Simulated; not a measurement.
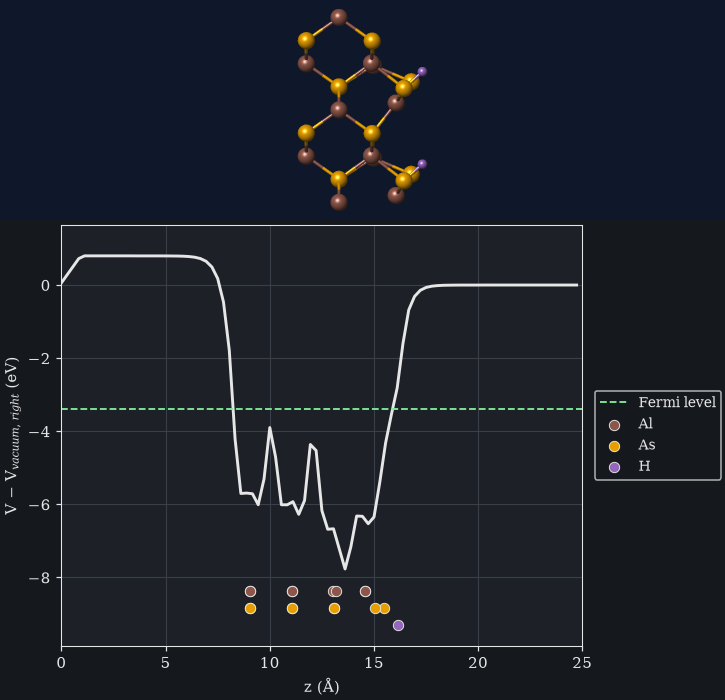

Describe the figure.

Plane-averaged electrostatic potential energy of an electron across the slab; circles at the bottom mark the heights of the atoms (positions after relaxation). The structure is drawn too. System: a (110) slab cut from AlAs (F-43m), of composition Al$_{8}$As$_{8}$H (not the bulk's), ended by AlAs planes, 17 atoms in the cell. Computed with an electronic-structure code: DFT PBE+D3(BJ), scalar-relativistic, plane waves, PAW, spin-polarised, 4×5×1 k mesh, 420 eV cutoff.

The work function is 3.39 eV at the right face and 4.19 eV at the left. The vacuum level is 0.80 eV higher at the left than at the right, so the slab carries a dipole along its normal; the ramp in the vacuum, at or near the edge of the plot, is the dipole correction that keeps each side flat. The outermost atoms are 7.1 Å apart, which leaves 17.9 Å of vacuum in a cell 25.0 Å high.

The PBE+D3(BJ) relaxation behind this (17 atoms in its input) took 8.3 min (wall time) on 4 threads of Intel Xeon 6975P-C (Granite Rapids), with a peak memory of 3.1 GiB. The host was shared with other jobs. The program was a development build.
